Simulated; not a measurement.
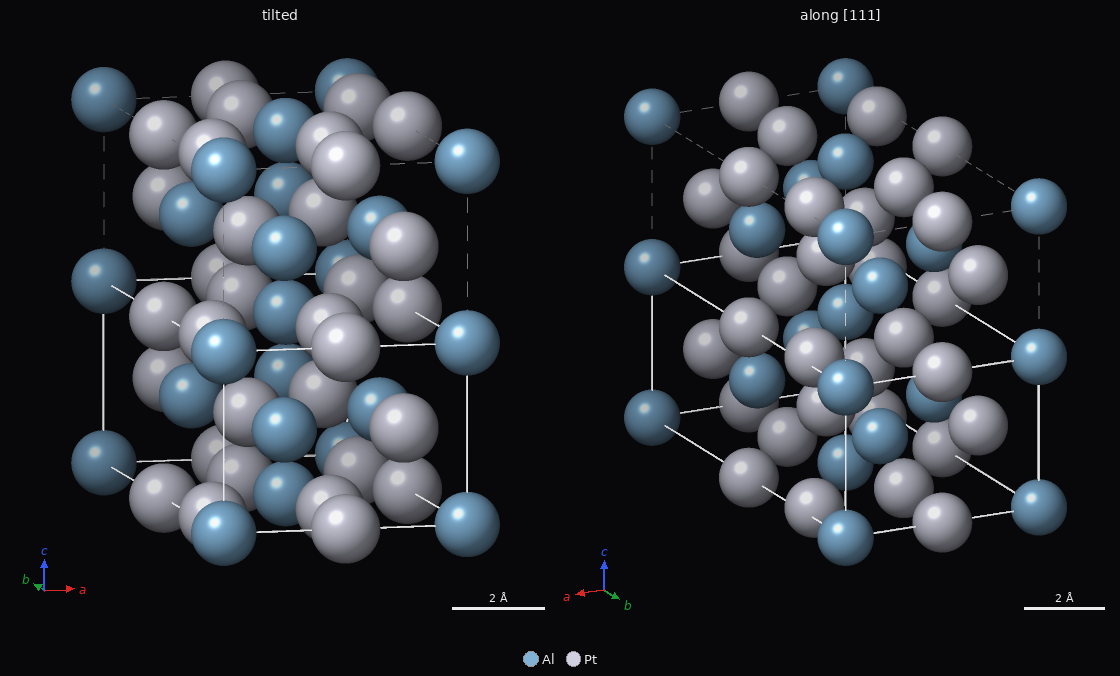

Drawn in the spheres-only manner and seen slightly off an axis and along [111]. Solid lines give the conventional unit cell, repeated here 1×1×2 times.

Characterise what is shown.

- The solid is Al₃Pt₅.
- It is primitive orthorhombic, space group Pbam (No. 55).
- In the cell are 6 Al, 10 Pt, which makes 2 formula units.

The starting point was a structure listed in the Materials Project. It is drawn as it came out of a relaxation with the program, DFT PBE, scalar-relativistic, plane waves, PAW.

The PBE cell relaxation behind this (16 atoms in its input) took 4.4 min (wall time) on 4 threads of Arm Neoverse V1, with a peak memory of 2 GiB. The host was shared with other jobs. The program was a development build.
